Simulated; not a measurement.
## What a change does: single-point calculation on AgSnF₆

System: AgSnF₆ (P-1, 8 atoms in the cell).
Method of the first run: DFT, PBE, dispersion d3bjatm, plane waves, PAW, no spin polarisation.

The structure derives from an entry of the Crystallography Open Database. Text and figures count atoms from 1; the logs count them from 0 in places.

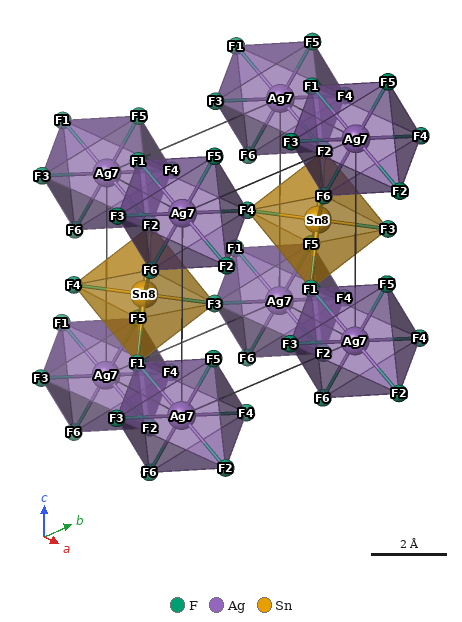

Figure 1. The input geometry (polyhedral view of the reduced cell, seen slightly off an axis; polyhedra are completed across the faces of the cell; atoms are numbered from 1 in the order of the input).

### The input, the first run
```yaml
crystal:
  lattice:
    - [5.159909, 0.0, 0.0]
    - [-2.507623, 4.565112, 0.0]
    - [0.068227, -2.722487, 4.875202]
  atoms:
    - { symbol: F, position: [0.2508, 0.8537, 0.7367] }
    - { symbol: F, position: [0.7492, 0.1463, 0.2633] }
    - { symbol: F, position: [0.5758, 0.4399, 0.7232] }
    - { symbol: F, position: [0.4242, 0.5601, 0.2768] }
    - { symbol: F, position: [0.8644, 0.1243, 0.7376] }
    - { symbol: F, position: [0.1356, 0.8757, 0.2624] }
    - { symbol: Ag, position: [0.0, 0.0, 0.0] }
    - { symbol: Sn, position: [0.5, 0.0, 0.5] }
kpoints:
  mp_grid: { grid: [4, 5, 4], shift: [0.0, 0.5, 0.0] }
magnetization:
  spin_polarized: false
scf:
  occupations: { method: fermi_dirac }
  convergence: { dr2_threshold: 1.0e-08 }
hamiltonian:
  pseudopotentials: { kind: paw }
  xc: pbe
  dispersion: d3bjatm
basis:
  ecutwfc: 420
output:
  forces: true
  stress: true
  eigenvalues: true
```

Launched with:
```bash
dft run input.yaml --threads 1 --pin off --max-ram 2560MiB --backend cpu --events-out ev --progress --plain --runs-dir out
```

Hardware: 1 thread of Arm Neoverse V2, 24 GiB of memory available, shared host.

### Output, shortened to warnings, some set-up lines, iterations and results (the first run)
```
Warning: output.stress: scf.convergence.dr2_threshold = 1e-8 eV is looser than the 8e-10 eV advised for a printed stress (1e-10 eV for each atom of the cell: 8). What an SCF threshold leaves in a stress goes as its square root, and in the free energy as the threshold itself, and one threshold admits the most on a small cell: of the crystals measured, under no hybrid functional and no lock of the …
Basis set: ecut = 420 eV, 2267 PW (Γ), exchange–correlation on 72×72×80 points (8 copies of the dense FFT grid, shifted against one another)
Symmetry: 2 space group operations
k-points: 42 of 80
Initial density: superposition of atomic densities (neutral atoms: chi_scale 0, normalization atom), corrected by the library's trained network
[...]
SCF iter   1: F=—  HF=-18464.231340 eV  |F-HF|=—  |Δ(HF+E_count)|=         —  Δρ=2.12e-3  dr2=3.93e-3  ethr=1.77e-3  ⟨swp⟩=5.9  Hψ=7748  notcnv=0  defer=27
SCF iter   2: F=—  HF=-18464.236727 eV  |F-HF|=—  |Δ(HF+E_count)|=   5.39e-3  Δρ=1.33e-3  dr2=1.82e-3  ethr=5.24e-6  ⟨swp⟩=2.4  Hψ=3859  notcnv=0  defer=35
SCF iter   3: F=—  HF=-18464.236560 eV  |F-HF|=—  |Δ(HF+E_count)|=   1.67e-4  Δρ=1.00e-3  dr2=1.21e-3  ethr=2.43e-6  ⟨swp⟩=2.9  Hψ=3551  notcnv=0  defer=35
SCF iter   4: F=—  HF=-18464.236424 eV  |F-HF|=—  |Δ(HF+E_count)|=   1.36e-4  Δρ=7.76e-4  dr2=6.82e-4  ethr=1.62e-6  ⟨swp⟩=3.0  Hψ=3447  notcnv=0  defer=35
SCF iter   5: F=—  HF=-18464.236336 eV  |F-HF|=—  |Δ(HF+E_count)|=   8.73e-5  Δρ=4.78e-4  dr2=2.06e-4  ethr=9.09e-7  ⟨swp⟩=2.0  Hψ=2764  notcnv=0  defer=35
SCF iter   6: F=—  HF=-18464.236303 eV  |F-HF|=—  |Δ(HF+E_count)|=   3.34e-5  Δρ=1.59e-4  dr2=1.44e-5  ethr=2.74e-7  ⟨swp⟩=2.5  Hψ=3310  notcnv=0  defer=35
SCF iter   7: F=—  HF=-18464.236312 eV  |F-HF|=—  |Δ(HF+E_count)|=   8.79e-6  Δρ=6.12e-5  dr2=2.37e-6  ethr=1.93e-8  ⟨swp⟩=2.0  Hψ=3366  notcnv=0  defer=35
SCF iter   8: F=—  HF=-18464.236309 eV  |F-HF|=—  |Δ(HF+E_count)|=   2.71e-6  Δρ=2.55e-5  dr2=4.40e-7  ethr=3.16e-9  ⟨swp⟩=2.0  Hψ=3406  notcnv=0  defer=35
SCF iter   9: F=—  HF=-18464.236309 eV  |F-HF|=—  |Δ(HF+E_count)|=   7.71e-8  Δρ=1.38e-5  dr2=1.69e-7  ethr=5.87e-10  ⟨swp⟩=2.4  Hψ=2810  notcnv=0  defer=35
SCF iter  10: F=—  HF=-18464.236309 eV  |F-HF|=—  |Δ(HF+E_count)|=   4.25e-9  Δρ=6.22e-6  dr2=3.42e-8  ethr=2.25e-10  ⟨swp⟩=1.2  Hψ=1847  notcnv=0  defer=35
SCF iter  11: F=-18464.236309 eV  HF=-18464.236309 eV  |F-HF|=3.20e-10  |Δ(HF+E_count)|=   1.72e-9  Δρ=9.64e-7  dr2=6.82e-10  ethr=1.33e-11  ⟨swp⟩=9.9  Hψ=7989  notcnv=0
SCF 1 converged in 11 iterations: F = -18464.236309 eV  dr2 = 6.82e-10
SCF converged after 11 iterations
Free energy (F): -18464.236309 eV
Harris-Foulkes:  -18464.236309 eV  (|F-HF|=3.20e-10)
Internal energy: -18464.103718 eV  (E = F + TS)
E sigma→0 (E₀):  -18464.170014 eV
Entropy (-TS):   -0.132591 eV (-16.574 meV/atom)
Fermi energy:    3.988228 eV
--- Per-component energies (eV) ---
  E_band       = -819.576455
  E_kinetic    = 1953.580082
  E_local      = -8326.696575  (includes V_loc(G=0)·N_el)
  E_nonlocal   = 496.606534
  E_hartree    = 3588.664287
  E_xc         = -1038.682637
  E_vxc        = -935.779549  (∫ρ·V_xc dr)
  E_paw        = -9256.297760  (= ΣΔE_a)
  E_vpaw       = -1184.627858  (= ΣTr[D̂ρ^β])
  E_aug_tail   = 0.012590  (compensation charges beyond the density's cutoff)
  E_ewald      = -5880.412352
  E_disp       = -0.877886  (pairwise vdW)
  E_smearing   = -0.132591  (= −TS)
  E_closure    = 0.000000  (closes the sum)
  Σ components = -18464.236309   (vs F -18464.236309, Δ=0.00e0)
--- Forces (eV/Å), atoms counted from 1 ---
  atom   1  F     -0.03605708    -0.76117343     0.25311823
  atom   2  F      0.03605708     0.76117343    -0.25311823
  atom   3  F     -0.53156196     0.76097026     0.55595704
  atom   4  F      0.53156196    -0.76097026    -0.55595704
  atom   5  F      0.61434558     0.34888059     0.30760595
  atom   6  F     -0.61434558    -0.34888059    -0.30760595
  atom   7  Ag     0.00000000     0.00000000     0.00000000
  atom   8  Sn     0.00000000     0.00000000     0.00000000
  max |Σ_I F_I| component: 0.00e0 eV/Å
--- Stress (GPa, compression-positive) ---
        9.723775      -0.585787      -0.339534
       -0.585789       9.257998      -0.276413
       -0.339533      -0.276412       9.883716
  P = ⅓ Tr σ = 9.6218 GPa (96.218 kbar)
```

For the second run the input was changed thus:
```diff
-  convergence: { dr2_threshold: 1.0e-08 }
-  dispersion: d3bjatm
```

How does the second run compare with the first run?

The total energies belong to different models, so their difference says nothing on which is more stable or more accurate. The pressure goes from 9.62 to 10.92 GPa. The dispersion correction adds attraction between all atoms, which pulls the cell inwards and lowers the pressure. The SCF takes 10 iterations against 11.

### Output, shortened to warnings, some set-up lines, iterations and results (the second run)
```
Basis set: ecut = 420 eV, 2267 PW (Γ), exchange–correlation on 72×72×80 points (8 copies of the dense FFT grid, shifted against one another)
Symmetry: 2 space group operations
k-points: 42 of 80
Initial density: superposition of atomic densities (neutral atoms: chi_scale 0, normalization atom), corrected by the library's trained network
[...]
SCF iter   1: F=—  HF=-18463.353453 eV  |F-HF|=—  |Δ(HF+E_count)|=         —  Δρ=2.12e-3  dr2=3.93e-3  ethr=1.77e-3  ⟨swp⟩=5.9  Hψ=7748  notcnv=0  defer=27
SCF iter   2: F=—  HF=-18463.358841 eV  |F-HF|=—  |Δ(HF+E_count)|=   5.39e-3  Δρ=1.33e-3  dr2=1.82e-3  ethr=5.24e-6  ⟨swp⟩=2.4  Hψ=3859  notcnv=0  defer=35
SCF iter   3: F=—  HF=-18463.358674 eV  |F-HF|=—  |Δ(HF+E_count)|=   1.67e-4  Δρ=1.00e-3  dr2=1.21e-3  ethr=2.43e-6  ⟨swp⟩=2.9  Hψ=3551  notcnv=0  defer=35
SCF iter   4: F=—  HF=-18463.358537 eV  |F-HF|=—  |Δ(HF+E_count)|=   1.36e-4  Δρ=7.76e-4  dr2=6.82e-4  ethr=1.62e-6  ⟨swp⟩=3.0  Hψ=3447  notcnv=0  defer=35
SCF iter   5: F=—  HF=-18463.358450 eV  |F-HF|=—  |Δ(HF+E_count)|=   8.73e-5  Δρ=4.78e-4  dr2=2.06e-4  ethr=9.09e-7  ⟨swp⟩=2.0  Hψ=2764  notcnv=0  defer=35
SCF iter   6: F=—  HF=-18463.358417 eV  |F-HF|=—  |Δ(HF+E_count)|=   3.34e-5  Δρ=1.59e-4  dr2=1.44e-5  ethr=2.74e-7  ⟨swp⟩=2.5  Hψ=3310  notcnv=0  defer=35
SCF iter   7: F=—  HF=-18463.358423 eV  |F-HF|=—  |Δ(HF+E_count)|=   5.91e-6  Δρ=6.12e-5  dr2=2.37e-6  ethr=1.93e-8  ⟨swp⟩=2.0  Hψ=3366  notcnv=0  defer=35
SCF iter   8: F=—  HF=-18463.358423 eV  |F-HF|=—  |Δ(HF+E_count)|=   1.66e-7  Δρ=2.55e-5  dr2=4.40e-7  ethr=3.16e-9  ⟨swp⟩=2.0  Hψ=3406  notcnv=0  defer=35
SCF iter   9: F=—  HF=-18463.358423 eV  |F-HF|=—  |Δ(HF+E_count)|=   7.71e-8  Δρ=1.38e-5  dr2=1.69e-7  ethr=5.87e-10  ⟨swp⟩=2.4  Hψ=2810  notcnv=0  defer=35
SCF iter  10: F=-18463.358423 eV  HF=-18463.358423 eV  |F-HF|=1.89e-8  |Δ(HF+E_count)|=   3.99e-9  Δρ=6.15e-6  dr2=3.34e-8  ethr=1.33e-10  ⟨swp⟩=9.2  Hψ=7713  notcnv=0
SCF 1 converged in 10 iterations: F = -18463.358423 eV  dr2 = 3.34e-8
SCF converged after 10 iterations
Free energy (F): -18463.358423 eV
Harris-Foulkes:  -18463.358423 eV  (|F-HF|=1.89e-8)
Internal energy: -18463.225832 eV  (E = F + TS)
E sigma→0 (E₀):  -18463.292127 eV
Entropy (-TS):   -0.132591 eV (-16.574 meV/atom)
Fermi energy:    3.988220 eV
--- Per-component energies (eV) ---
  E_band       = -819.576962
  E_kinetic    = 1953.580162
  E_local      = -8326.697093  (includes V_loc(G=0)·N_el)
  E_nonlocal   = 496.606697
  E_hartree    = 3588.664666
  E_xc         = -1038.682619
  E_vxc        = -935.779525  (∫ρ·V_xc dr)
  E_paw        = -9256.297882  (= ΣΔE_a)
  E_vpaw       = -1184.628016  (= ΣTr[D̂ρ^β])
  E_aug_tail   = 0.012590  (compensation charges beyond the density's cutoff)
  E_ewald      = -5880.412352
  E_smearing   = -0.132591  (= −TS)
  E_closure    = -0.000000  (closes the sum)
  Σ components = -18463.358423   (vs F -18463.358423, Δ=0.00e0)
--- Forces (eV/Å), atoms counted from 1 ---
  atom   1  F     -0.03849548    -0.75409843     0.25251294
  atom   2  F      0.03849548     0.75409843    -0.25251294
  atom   3  F     -0.52476701     0.75891539     0.55460970
  atom   4  F      0.52476701    -0.75891539    -0.55460970
  atom   5  F      0.61029574     0.34351446     0.30692865
  atom   6  F     -0.61029574    -0.34351446    -0.30692865
  atom   7  Ag     0.00000000     0.00000000     0.00000000
  atom   8  Sn     0.00000000     0.00000000     0.00000000
  max |Σ_I F_I| component: 0.00e0 eV/Å
--- Stress (GPa, compression-positive) ---
       11.020643      -0.591583      -0.337350
       -0.591590      10.576741      -0.265135
       -0.337346      -0.265123      11.163216
  P = ⅓ Tr σ = 10.9202 GPa (109.202 kbar)
```

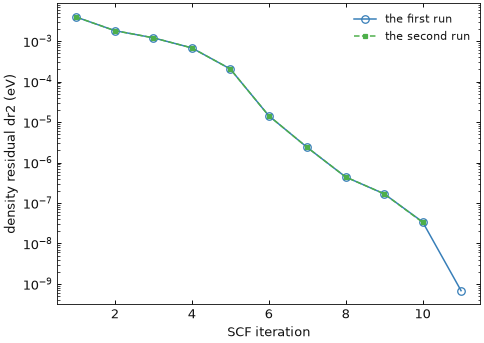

Figure 2. Convergence of the two runs: density residual dr2 against the SCF iteration. The first run takes 11 iterations in all, and the second run takes 10.

### The two runs side by side

```csv
quantity,the first run,the second run
outcome,converged,converged
free energy per atom (eV),−2308.0295,−2307.9198
"energy per atom, smearing taken to zero (eV)",−2308.0213,−2307.9115
pressure (GPa),9.62,10.92
largest force (eV/Å),1.082,1.077
SCF iterations,11,10
irreducible k-points,42,42
plane waves at Γ,2267,2267
wall time (shared host),16 s,14 s
```

For both runs: The cell holds an odd number of electrons but the run has no spin polarisation. For the first run: Warnings: the SCF threshold is looser than advised for the printed stress. The cell is under a pressure of 9.6 GPa at this level, so it is not at its volume of zero pressure. For the second run: The cell is under a pressure of 10.9 GPa at this level, so it is not at its volume of zero pressure.
